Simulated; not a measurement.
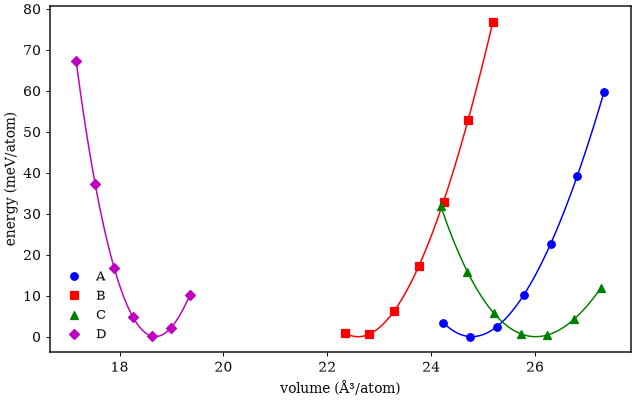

Plotted: energy against volume, with one curve for each compound, for PtS₂, SnSe₂, ZrS₂ and ZrSe₂ (all in space group P-3m1 (No. 164)). The labels are replaced by letters.

Method: all-electron LAPW DFT, no spin polarisation; energies at scaled volumes of the given cell, shape and fractions fixed, counted from the fit's minimum, third-order Birch-Murnaghan fit. Level: LDA.

- occupations: Fermi–Dirac
- smearing width: 0.05 eV
- potentials: all electron LAPW, scalar relativistic

Question: Which letter stands for which compound?

Answer: A: ZrSe2; B: ZrS2; C: SnSe2; D: PtS2.

Limits of the calculation: spin-orbit coupling left out, heavy elements (PtS2); the atomic fractions, and in a volume scan the shape, are frozen while scaling, which makes layered, chain and framework solids too stiff.

Time and hardware: 4 timed runs behind this (LDA equation of state; inputs of 3 atoms) needed 50 s to 1.8 min of wall time each, on 2 threads of various AMD EPYC, Arm Neoverse and Intel Xeon processors. The hosts were shared, and the program was a development build.
